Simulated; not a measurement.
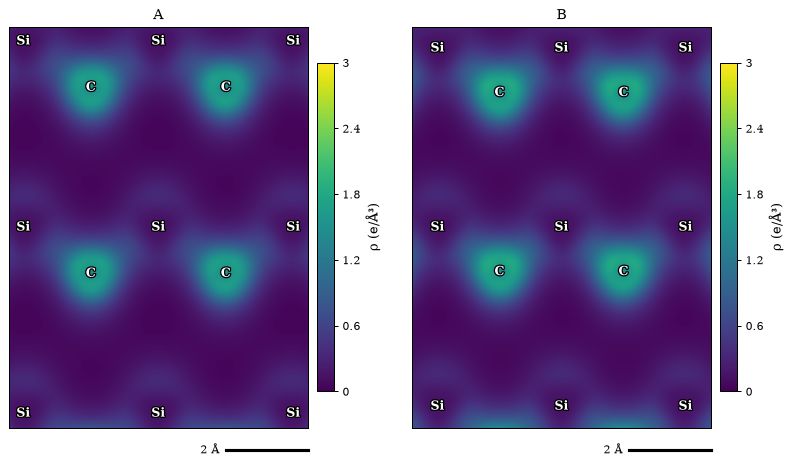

SiC. The valence charge density (pseudo) of two cells that differ in size and shape, on the (101̄) plane of each (indices in the axes of the calculation cell), at one length scale and on one colour scale; one has 10.3 and the other 11.6 Å³ an atom.

These are results of DFT PBEsol, scalar-relativistic, plane waves, PAW, not measurements.

The larger cell:

```
CELL_PARAMETERS angstrom
0.00000 2.32351 2.32351
2.32351 0.00000 2.32351
2.20423 2.20423 0.11927
ATOMIC_POSITIONS crystal
Si 0.00000 0.00000 0.00000
C 0.75000 0.75000 0.75000
```

The smaller cell: a = 3.020 Å, b = 3.020 Å, c = 3.146 Å, α = 61.32°, β = 61.32°, γ = 60.00°.

### Which panel shows the smaller cell, and what does the compression change?

Panel B is the smaller cell, by 11 % in volume. From the larger cell to the smaller, one Si–C contact goes from 2.00 to 1.86 Å, and the density at its midpoint from 0.75 to 0.92 e/Å³; the pressure goes from −18 to 1.1 GPa.

PAW datasets: the set soft_1.

Timing: of two timed runs behind this (PBEsol single point; inputs of 2 atoms), the shorter took 7.2 s of wall time and the longer 7.8 s, on one thread of Arm Neoverse V1. The hosts were shared with other jobs. The program was a development build.
